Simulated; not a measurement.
**Geometry relaxation, with input and output: Ga**

The run: geometry relaxation of Ga (C2/c, 2 atoms in the cell). Method and program: DFT with r2SCAN, PAW plane waves, no spin polarisation.

The structure derives from an entry of the Crystallography Open Database. Figures and captions count atoms from 1; the log counts them from 0 in places.

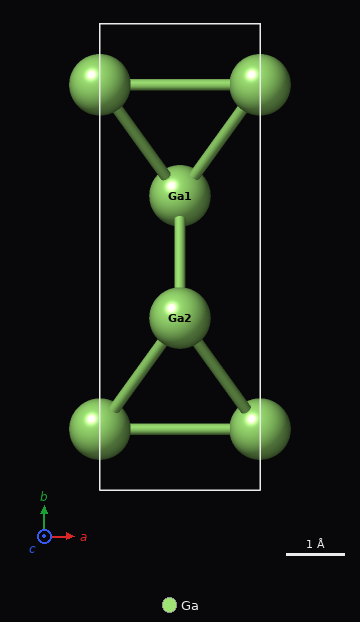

**Figure 1.** The structure as given in the input (ball-and-stick view of the cell 2 times as large as that of the calculation, set on its symmetry axes, along the c axis; atoms are numbered from 1 in the order of the input). Near neighbours in the crystal (not all of them lie inside the picture): Ga has 8 Ga at 2.72 to 2.95 Å.

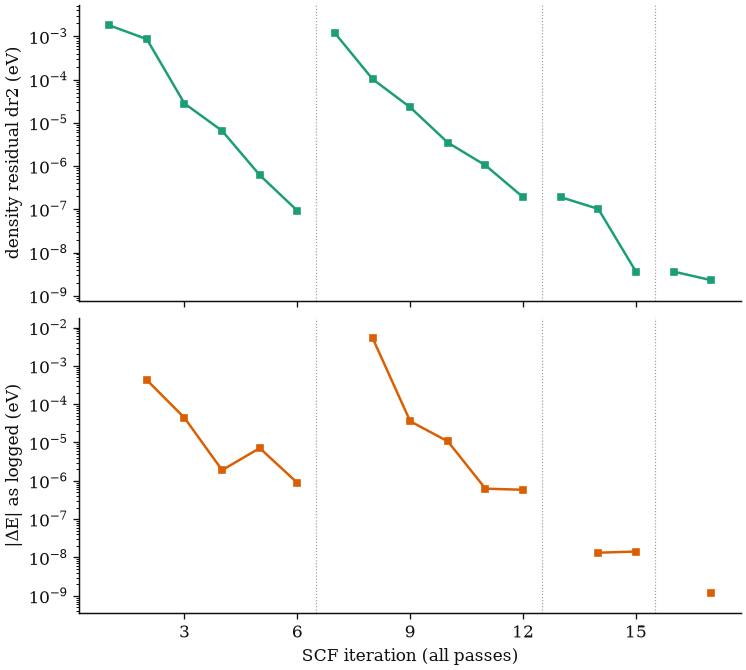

**Figure 2.** Convergence of the self-consistent field: density residual dr2 and size of the energy change against the SCF iteration. Dotted lines part the SCF passes that the log prints in full.

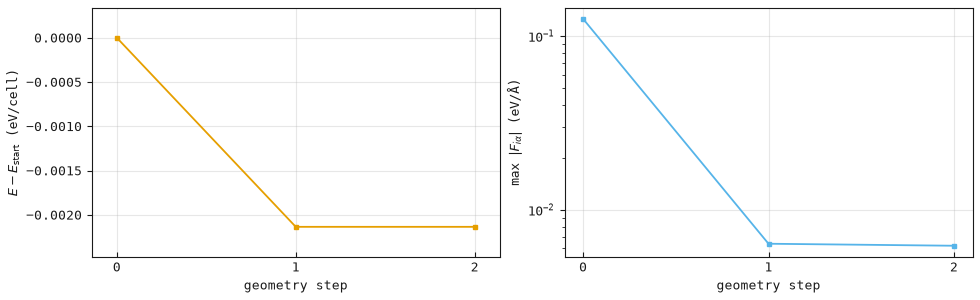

**Figure 3.** Progress of the relaxation, step by step (the first geometry is step 0 here and step 1 in the log).

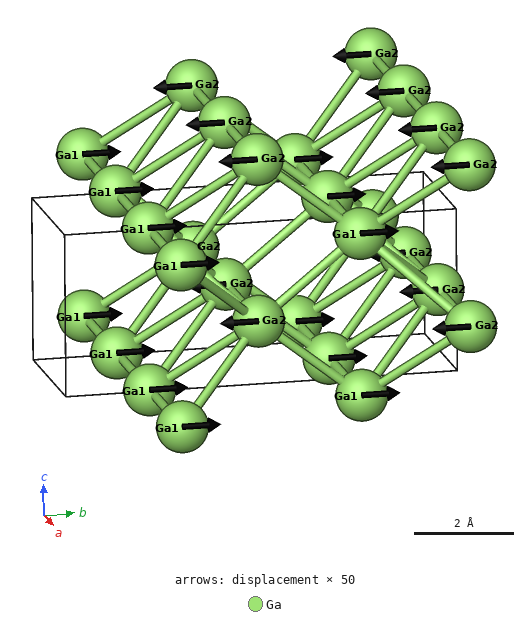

**Figure 4.** The starting structure with the displacements as black arrows, magnified 50 times (ball-and-stick view of the cell 2 times as large as that of the calculation, set on its symmetry axes, repeated 3 × 1 × 2, seen slightly off an axis). After 2 geometry steps the energy has fallen by 2.1 meV per cell of the calculation. Largest force component: 0.13 eV/Å at the start, 0.0062 eV/Å at the end. The largest moves, 0.016 Å, are those of Ga1 and Ga2. The lattice vectors keep their values. Among the contacts that change: Ga1–Ga2 2.719 → 2.744 Å. The space group stays C2/c (No. 15). (Atoms are counted from 1 in the order of the input.)

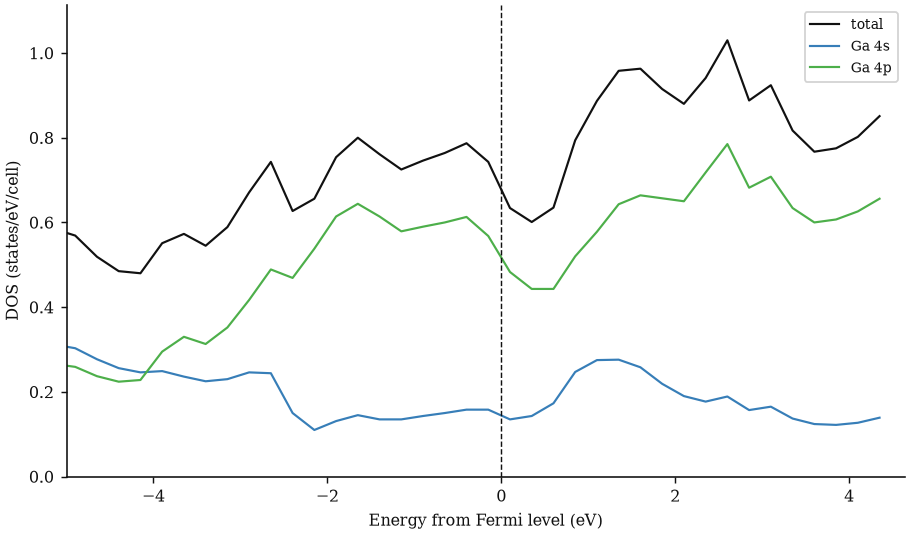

**Figure 5.** Density of states (projected on Löwdin-orthogonalised atomic shells), with energies from the Fermi level. There are states at the Fermi level: a metal at this level of theory.

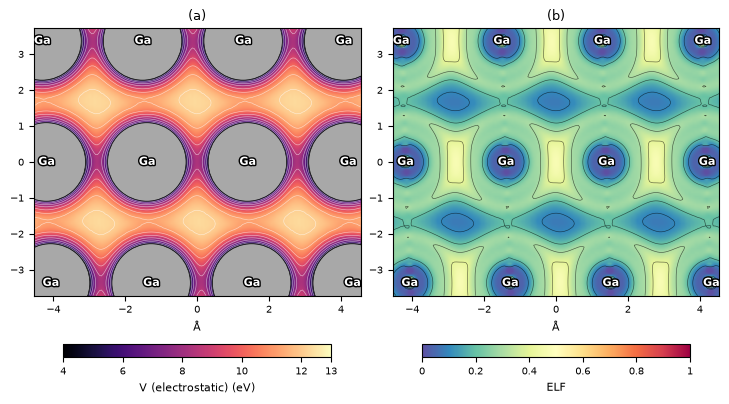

**Figure 6.** (a) electrostatic potential energy of an electron; (b) electron localisation function on the (010) plane of the conventional cell. Grey discs, where drawn, cover atomic cores. The plane passes through Ga nuclei. Ga–Ga (2.80 Å): the ELF is about 0.45 at the midpoint. The strong features right at Ga lie inside the PAW spheres (semicore, d or f shells) and say nothing about bonding. Outside the cores the potential energy rises away from the atoms and is highest about 1.9 Å from the nearest atoms; outside the discs it spans about 7 eV, and its zero is arbitrary. The fields are those of the smooth PAW valence density.

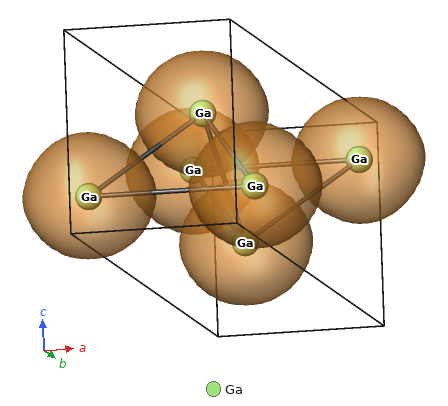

**Figure 7.** Isosurface of the valence pseudo-density at 0.3 e/Å³ (orange), seen at an oblique angle. Sticks mark near contacts. The outline is the cell set on symmetry axes. At this value the density breaks into separate islands; it holds about 80 % of the electrons treated as valence (semicore included). It is pinched off along the Ga–Ga (2.74 Å), Ga–Ga (2.80 Å), Ga–Ga (2.87 Å) and Ga–Ga (2.93 Å) contacts. On the grid the lowest density along these lines, outside the cores, is 0.25 e/Å³ (Ga–Ga, 2.74 Å), 0.22 e/Å³ (Ga–Ga, 2.80 Å), 0.2 e/Å³ (Ga–Ga, 2.87 Å) and 0.19 e/Å³ (Ga–Ga, 2.93 Å).

The input that produced these results follows, with the program's output.

## The input
```yaml
crystal:
  lattice:
    - [1.3986281, 4.07200002, 0.0]
    - [1.3986281, -4.07200002, 0.0]
    - [0.1187772, 0.0, -3.36755868]
  atoms:
    - { symbol: Ga, position: [0.131, 0.869, 0.75] }
    - { symbol: Ga, position: [0.869, 0.131, 0.25] }
  symmetry: { tolerance: 0.0003 }
kpoints:
  mp_grid: { grid: [7, 7, 5], shift: [0, 0, 0] }
magnetization:
  spin_polarized: false
scf:
  occupations: { method: fermi_dirac, width: 0.0637 }
  lower_state_search: "off"
hamiltonian:
  pseudopotentials: { kind: paw }
  xc: r2scan
basis:
  ecutwfc: 500
  fft_grid_basis: typed
relax:
  max_steps: 40
output:
  forces: true
  stress: true
  eigenvalues: true
  bader: true
  populations: true
  elf: true
  write_potential: true
  volumetric_format: npy
  dos:
    e_range: [-12, 8]
    de: 0.05
    projected: { site_lists: { Ga: [Ga] } }
  write_density: true
checkpoint:
  read: saved_state
```

Command:
```bash
dft run input.yaml --threads 2 --pin off --max-ram 3584MiB --backend cpu --events-out ev --progress --plain --runs-dir out
```

## Log
```
Warning: output.stress: scf.convergence.dr2_threshold = 1e-7 eV (the SCF's general default) is looser than the 2e-10 eV advised for a printed stress (1e-10 eV for each atom of the cell: 2). What an SCF threshold leaves in a stress goes as its square root, and in the free energy as the threshold itself, and one threshold admits the most on a small cell: of the crystals measured, under no hybrid functional and no lock of the moments, on runs that ended without the residual-converged pass, on stresses that held no estimate of that error, the worst erred by over 100 MPa in a component at 1e-7 eV an atom and by under 5 at 1e-10. Every solve of this run answers to scf.convergence.dr2_threshold, and the tensor of one is reported: a single SCF on the reported geometry and on this run's grids (its basis.xc_grid and basis.ecutrho_ratio typed), with scf.convergence.dr2_threshold at 2e-10 eV or tighter, prints it and tightens no other solve. Else set scf.convergence.dr2_threshold to 2e-10 eV or tighter. The threshold is an SCF's pass mark: one that does not reach it within its budget of iterations ends unconverged, or closes short of it on a stop that the run arms, and scf.convergence.dr2_threshold's page says what that costs each kind of run
Engine: dft, aarch64-unknown-linux-gnu
Pseudopotentials: kind: paw
Pseudopotential: Ga, paw, valence charge 13, recommended cutoff 500 eV (meta_gga), Ga.paw
Functional definition: r2SCAN
  parameter k0 = 0.174
  parameter k1 = 0.065
  parameter a1 = 4.9479
  exchange = r2scan_x(k0 = k0, k1 = k1, a1 = a1)
  correlation = r2scan_c
Crystal: 2 atoms, lattice volume = 38.358 Å³
Basis set: ecut = 500 eV, 951 PW (Γ), exchange–correlation on 128×128×100 points (64 copies of the dense FFT grid, shifted against one another)
Bands: 17, of which v1, the nominal top of the filled ones, is band 13 counted from 1 (12 counted from 0)
Symmetry: 4 space group operations
Space group: C2/c (ITA 15), of the structure as read, at distance tolerance 1.0e-3 Å
k-points: 72 of 245
Non-local potential: Ga, projectors of the file, l = 0: 2, l = 1: 2, l = 2: 3, l = 3: 1
PAW form: soft (Blöchl's): semilocal exchange-correlation on the pseudo side does not see the compensation charge
PAW frozen core: Ga, regenerated for the run's functional (the file was generated under x = pbe(κ = 0.804, μ = 0.2195149727645171), c = pbe(β = 0.06672455060314922))
PAW one-centre angular grid: Ga, 590 points (default); XC on 160 Gauss nodes
Initial density: read from a saved state, or passed on in memory by an earlier SCF of this step, an earlier step, the calling program or the single point that the run made first
Initial wavefunctions: pseudopotential atomic-orbital guess
Functional: x = r2scan, c = r2scan; τ floored in thin density (d = 2e-4 eV/Å³)
iter 1 solved again at ethr=7.14e-6 eV; its pass at ethr=3.10e-3 eV (dr2=1.86e-3 eV) is discarded
SCF iter   1: F=-7580.303104 eV  HF=-7580.302967 eV  |F-HF|=1.37e-4  |Δ(HF+E_count)|=         —  Δρ=2.22e-3  dr2=1.81e-3  dr2_τ=3.00e-5  ethr=7.14e-6  ⟨swp⟩=2.6  Hψ=8671  notcnv=0
preconditioner: auto → Kerker (q_TF=auto, 2.557 Å⁻¹)  [metal: Δε(μ)=0.117 eV  Ē_g=17.802 eV  σ=0.064 eV  W_gap=0.43  n_scr=12 (ndim 8)  ℏωp=30.6 eV  f_vac=0.000  D(μ)=0.65/eV (n_scr^D=2)]
SCF iter   2: F=-7580.303300 eV  HF=-7580.303392 eV  |F-HF|=9.23e-5  |Δ(HF+E_count)|=   4.25e-4  Δρ=1.45e-3  dr2=8.64e-4  dr2_τ=5.64e-6  ethr=6.96e-6  ⟨swp⟩=1.0  Hψ=1512  notcnv=0
SCF iter   3: F=-7580.303419 eV  HF=-7580.303436 eV  |F-HF|=1.74e-5  |Δ(HF+E_count)|=   4.39e-5  Δρ=3.55e-4  dr2=2.80e-5  dr2_τ=4.00e-7  ethr=3.32e-6  ⟨swp⟩=2.4  Hψ=2057  notcnv=0
SCF iter   4: F=-7580.303444 eV  HF=-7580.303438 eV  |F-HF|=5.96e-6  |Δ(HF+E_count)|=   1.90e-6  Δρ=1.60e-4  dr2=6.55e-6  dr2_τ=1.14e-7  ethr=1.08e-7  ⟨swp⟩=2.0  Hψ=2097  notcnv=0
SCF iter   5: F=-7580.303446 eV  HF=-7580.303445 eV  |F-HF|=7.81e-7  |Δ(HF+E_count)|=   7.15e-6  Δρ=3.85e-5  dr2=6.18e-7  dr2_τ=1.41e-8  ethr=2.52e-8  ⟨swp⟩=3.0  Hψ=2208  notcnv=0
SCF iter   6: F=-7580.303446 eV  HF=-7580.303446 eV  |F-HF|=8.40e-8  |Δ(HF+E_count)|=   8.85e-7  Δρ=1.45e-5  dr2=9.27e-8  dr2_τ=4.84e-10  ethr=3.85e-10  ⟨swp⟩=9.0  Hψ=9197  notcnv=0
SCF 1 converged in 6 iterations: F = -7580.303446 eV  dr2 = 9.27e-8
  greatest PAW one-centre occupation: 0.994 electrons in one spin orbital (limit 2), on the Ga atom at site 1 (counted from 0), in its partial waves of l = 2
relax step   1: F+E_penalty+E_count = -7580.30344597 eV  Δ(F+E_penalty+E_count) = +0.000e0 eV  max|allowed force component| = 1.258e-1 eV/Å  Δτ_max = 0.0000 Å  (6 SCF iters, accepted)
Initial density: handed on by an earlier stage of this run
Initial wavefunctions: those handed on with the density
iter 1 solved again at ethr=4.59e-6 eV; its pass at ethr=3.10e-3 eV (dr2=1.19e-3 eV) is discarded
SCF iter   1: F=-7580.304385 eV  HF=-7580.300214 eV  |F-HF|=4.17e-3  |Δ(HF+E_count)|=         —  Δρ=1.62e-3  dr2=1.19e-3  dr2_τ=2.75e-3  ethr=4.59e-6  ⟨swp⟩=1.4  Hψ=5145  notcnv=0  defer=4
preconditioner: auto → Kerker (q_TF=auto, 2.557 Å⁻¹)  [metal: Δε(μ)=0.111 eV  Ē_g=17.812 eV  σ=0.064 eV  W_gap=0.37  n_scr=12 (ndim 8)  ℏωp=30.6 eV  f_vac=0.000  D(μ)=0.72/eV (n_scr^D=2)]
SCF iter   2: F=-7580.305549 eV  HF=-7580.305535 eV  |F-HF|=1.41e-5  |Δ(HF+E_count)|=   5.32e-3  Δρ=9.19e-4  dr2=1.03e-4  dr2_τ=1.72e-6  ethr=4.59e-6  ⟨swp⟩=3.0  Hψ=2668  notcnv=0  defer=4
SCF iter   3: F=-7580.305574 eV  HF=-7580.305570 eV  |F-HF|=3.99e-6  |Δ(HF+E_count)|=   3.58e-5  Δρ=3.18e-4  dr2=2.29e-5  dr2_τ=2.86e-7  ethr=3.95e-7  ⟨swp⟩=2.9  Hψ=2181  notcnv=0  defer=4
SCF iter   4: F=-7580.305580 eV  HF=-7580.305581 eV  |F-HF|=1.09e-6  |Δ(HF+E_count)|=   1.07e-5  Δρ=8.48e-5  dr2=3.49e-6  dr2_τ=1.80e-8  ethr=8.81e-8  ⟨swp⟩=2.8  Hψ=2144  notcnv=0  defer=4
SCF iter   5: F=-7580.305580 eV  HF=-7580.305582 eV  |F-HF|=1.72e-6  |Δ(HF+E_count)|=   6.24e-7  Δρ=4.67e-5  dr2=1.04e-6  dr2_τ=1.03e-8  ethr=3.80e-9  ⟨swp⟩=9.6  Hψ=10732  notcnv=0
SCF iter   6: F=-7580.305581 eV  HF=-7580.305581 eV  |F-HF|=4.05e-8  |Δ(HF+E_count)|=   5.84e-7  Δρ=1.40e-5  dr2=1.91e-7  dr2_τ=8.28e-10  ethr=3.80e-9  ⟨swp⟩=9.4  Hψ=10728  notcnv=0
SCF 2 converged in 6 iterations: F = -7580.305581 eV  dr2 = 1.91e-7
relax step   2: F+E_penalty+E_count = -7580.30558108 eV  Δ(F+E_penalty+E_count) = -2.135e-3 eV  max|allowed force component| = 6.379e-3 eV/Å  Δτ_max = 0.0162 Å  (6 SCF iters, dr2 threshold 9.89e-7 eV, accepted)
iter 1 solved again at ethr=7.34e-10 eV; its pass at ethr=3.10e-3 eV (dr2=1.91e-7 eV) is discarded
SCF iter   1: F=-7580.305581 eV  HF=-7580.305581 eV  |F-HF|=4.05e-8  |Δ(HF+E_count)|=         —  Δρ=1.40e-5  dr2=1.91e-7  dr2_τ=8.28e-10  ethr=7.34e-10  ⟨swp⟩=1.0  Hψ=4465  notcnv=0
preconditioner: auto → Kerker (q_TF=auto, 2.557 Å⁻¹)  [metal: Δε(μ)=0.054 eV  Ē_g=17.810 eV  σ=0.064 eV  W_gap=0.21  n_scr=12 (ndim 8)  ℏωp=30.6 eV  f_vac=0.000  D(μ)=0.71/eV (n_scr^D=2)]
SCF iter   2: F=-7580.305581 eV  HF=-7580.305581 eV  |F-HF|=1.99e-8  |Δ(HF+E_count)|=   1.33e-8  Δρ=9.90e-6  dr2=1.02e-7  dr2_τ=1.20e-10  ethr=7.34e-10  ⟨swp⟩=1.0  Hψ=1219  notcnv=0
SCF iter   3: F=-7580.305581 eV  HF=-7580.305581 eV  |F-HF|=1.38e-9  |Δ(HF+E_count)|=   1.43e-8  Δρ=2.56e-6  dr2=3.62e-9  dr2_τ=6.24e-11  ethr=3.85e-10  ⟨swp⟩=7.3  Hψ=6628  notcnv=0
SCF 3 converged in 3 iterations: F = -7580.305581 eV  dr2 = 3.62e-9
relax step   3: F+E_penalty+E_count = -7580.30558115 eV  Δ(F+E_penalty+E_count) = -6.952e-8 eV  max|allowed force component| = 6.212e-3 eV/Å  Δτ_max = 0.0000 Å  (3 SCF iters, accepted)
iter 1 solved again at ethr=1.39e-11 eV; its pass at ethr=3.10e-3 eV (dr2=3.62e-9 eV) is discarded
SCF iter   1: F=-7580.305581 eV  HF=-7580.305581 eV  |F-HF|=1.38e-9  |Δ(HF+E_count)|=         —  Δρ=2.56e-6  dr2=3.62e-9  dr2_τ=6.24e-11  ethr=1.39e-11  ⟨swp⟩=1.0  Hψ=5895  notcnv=0
SCF iter   2: F=-7580.305581 eV  HF=-7580.305581 eV  |F-HF|=9.31e-10  |Δ(HF+E_count)|=   1.19e-9  Δρ=1.93e-6  dr2=2.29e-9  dr2_τ=1.23e-11  ethr=1.39e-11  ⟨swp⟩=6.0  Hψ=6207  notcnv=0
SCF 4 converged in 2 iterations: F = -7580.305581 eV  dr2 = 2.29e-9
SCF converged after 2 iterations
Free energy (F): -7580.305581 eV
Harris-Foulkes:  -7580.305581 eV  (|F-HF|=9.31e-10)
Internal energy: -7580.295413 eV  (E = F + TS)
E sigma→0 (E₀):  -7580.300497 eV
Entropy (-TS):   -0.010168 eV (-5.084 meV/atom)
Fermi energy:    9.337511 eV
--- Per-component energies (eV) ---
  E_band       = -93.188197
  E_kinetic    = 228.170186
  E_local      = -3641.477459  (includes V_loc(G=0)·N_el)
  E_nonlocal   = 848.951440
  E_hartree    = 1711.544108
  E_xc         = -124.481845
  E_vxc        = -119.013867  (∫ρ·V_xc dr)
  E_paw        = -4001.733865  (= ΣΔE_a)
  E_vpaw       = -839.510060  (= ΣTr[D̂ρ^β])
  E_aug_tail   = -0.000084  (compensation charges beyond the density's cutoff)
  E_vtau       = 6.604384  (kinetic-family band-sum trace: ∫τ·v_τ [+ j·A + Jᵃ·Aᵃ] dr)
  E_ewald      = -2599.961754
  E_core_change = -1.306140  (= ΣΔE_core)
  E_smearing   = -0.010168  (= −TS)
  E_closure    = 0.000000  (closes the sum)
  Σ components = -7580.305581   (vs F -7580.305581, Δ=0.00e0)
--- Forces (eV/Å), atoms counted from 1 ---
  atom   1  Ga     0.00000000     0.00621979     0.00000000
  atom   2  Ga     0.00000000    -0.00621979     0.00000000
  max |Σ_I F_I| component: 0.00e0 eV/Å
--- Stress (GPa, compression-positive) ---
       -3.503507       0.000000       0.436811
        0.000000      -3.617390       0.000000
        0.436811       0.000000      -2.055617
  P = ⅓ Tr σ = -3.0588 GPa (-30.588 kbar)
--- Band table (eV; the first three rows and the last of 72) ---
  k-point 0: bands = ["-6.3013", "-6.2963", "-6.2573", "-6.2361", "-5.9840", "-5.9778", "-5.9411", "-5.9395", "-5.9280", "-5.8000", "-2.1937", "7.1605", "7.6997", "10.9903", "15.1253", "19.2179", "19.8427"]
  k-point 1: bands = ["-6.3209", "-6.2592", "-6.2408", "-6.1816", "-6.0284", "-6.0236", "-5.9420", "-5.9011", "-5.9006", "-5.8557", "-1.6277", "6.2957", "7.8148", "9.6563", "16.7048", "16.8942", "19.3669"]
  k-point 2: bands = ["-6.3109", "-6.2781", "-6.1370", "-6.0732", "-6.0694", "-6.0609", "-6.0165", "-5.9588", "-5.8699", "-5.8691", "0.0747", "2.8564", "9.7025", "10.7732", "12.7731", "13.3682", "20.8350"]
  k-point 71: bands = ["-6.2870", "-6.2340", "-6.1809", "-6.1601", "-6.0210", "-5.9983", "-5.9750", "-5.9604", "-5.9434", "-5.9073", "1.7818", "3.1426", "5.2662", "6.6250", "19.3697", "19.7594", "21.5007"]
--- Relaxed structure (3 steps of the walk, 3 accepted, 0 SCFs on fresh bases) ---
  F+E_penalty+E_count = -7580.30558115 eV   max|allowed force component| = 6.212e-3 eV/Å
  atoms:
    - { symbol: Ga, position: [0.13299101442610523, 0.8670089855738948, 0.75] }
    - { symbol: Ga, position: [0.8670089855738947, 0.13299101442610525, 0.24999999999999997] }
--- Löwdin populations: 2 sites ---
  site symbol       q [e]
     0     Ga     12.9811
     1     Ga     12.9811
  spilling = 0.001451 (of n_electrons = 26.000000)
--- Bader charges: 2 sites ---
  site symbol  charge [e]  shift [e]
     0     Ga      0.0000     0.0000
     1     Ga      0.0000     0.0000
  estimated error of the sums over rays = 1.4e-4 e
```

## Trajectory as extended XYZ (Å, eV, eV/Å), 3 frames, from step=1 to step=3
```
2
Lattice="1.3986 4.0720 0.0000 1.3986 -4.0720 0.0000 0.1188 0.0000 -3.3676" Properties=species:S:1:pos:R:3:forces:R:3 step=1 energy=-7580.30345
Ga    1.4877   -3.0051   -2.5257    0.0000   0.1258   0.0000
Ga    1.4283    3.0051   -0.8419    0.0000  -0.1258   0.0000
2
Lattice="1.3986 4.0720 0.0000 1.3986 -4.0720 0.0000 0.1188 0.0000 -3.3676" Properties=species:S:1:pos:R:3:forces:R:3 step=2 energy=-7580.30558
Ga    1.4877   -2.9889   -2.5257    0.0000   0.0064   0.0000
Ga    1.4283    2.9889   -0.8419    0.0000  -0.0064   0.0000
2
Lattice="1.3986 4.0720 0.0000 1.3986 -4.0720 0.0000 0.1188 0.0000 -3.3676" Properties=species:S:1:pos:R:3:forces:R:3 step=3 energy=-7580.30558
Ga    1.4877   -2.9889   -2.5257    0.0000   0.0062   0.0000
Ga    1.4283    2.9889   -0.8419    0.0000  -0.0062   0.0000
```

## Key numbers

- outcome: converged
- space group (tolerance 0.01 Å): C2/c (15)
- electrons treated: 26
- free energy: −7580.3056 eV
- Fermi energy: 9.338 eV
- pressure: −3.06 GPa
- final volume: 38.36 Å³
- electronic character: metal
- largest force (length of the vector) at the end: 0.006 eV/Å
- final cell: a = 4.306 Å, b = 4.306 Å, c = 3.370 Å, α = 89.34°, β = 89.34°, γ = 142.09°
- hardware: 2 threads of Arm Neoverse V1, 24 GiB of memory available, shared host
- wall time: 21 s (CPU time 42 s)
- peak memory: 0.49 GiB

## Notes

The program warns: the SCF threshold is looser than advised for the printed stress.
